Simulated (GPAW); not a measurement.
```
Mo P
1.0
     3.22300    0.00000    0.00000
    -1.61150    2.79120    0.00000
     0.00000    0.00000    3.19100
Mo P
1 1
Direct
  0.00000 0.00000 0.00000
  0.33333 0.66667 0.50000
```

Space group P-6m2.

Computed with GPAW 26.7.0, Kohn-Sham DFT of a periodic cell, vdW-DF2, GPAW PAW data sets (gpaw-data 1.2.1), other valence.

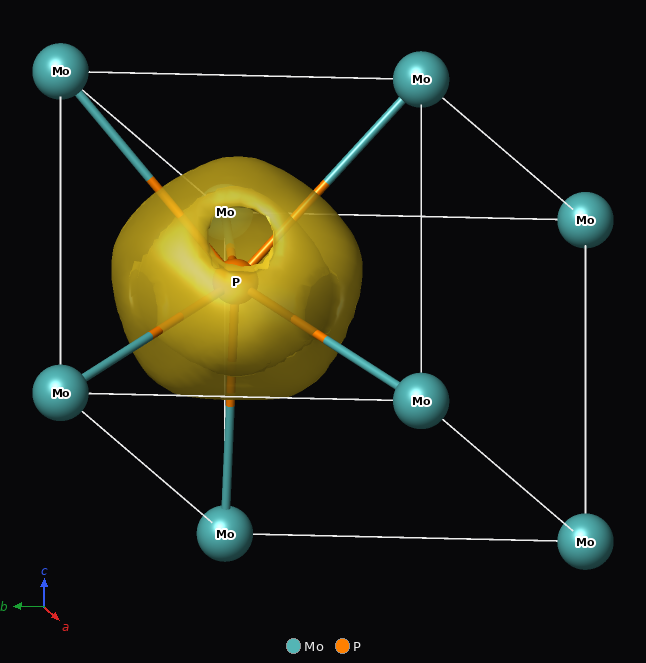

MoP. Isosurface of the electron localisation function at 0.65 (yellow), seen at an oblique angle. Core shells and regions of very low density are left out. Sticks mark near contacts.

Core electrons are frozen (PAW), and the valence fields are smoothed inside the atomic spheres.

Q: Identify the bonds, lone pairs and shells in this picture.

A: The ELF exceeds this value in one region wrapped around P (its valence shell), counted in one cell of 2 atoms. Regions shared between cells count once. Profiles from the grid: Mo–P (2.45 Å): the ELF peaks at about 0.75 in the valence shell of P, 0.9 Å from its nucleus, and is about 0.45 at the midpoint.

The GPAW run behind this (2 atoms in its input) took 5.5 s (wall time) on one thread of Intel Xeon Platinum 8581C (Emerald Rapids). The host was shared, so the time is rough.
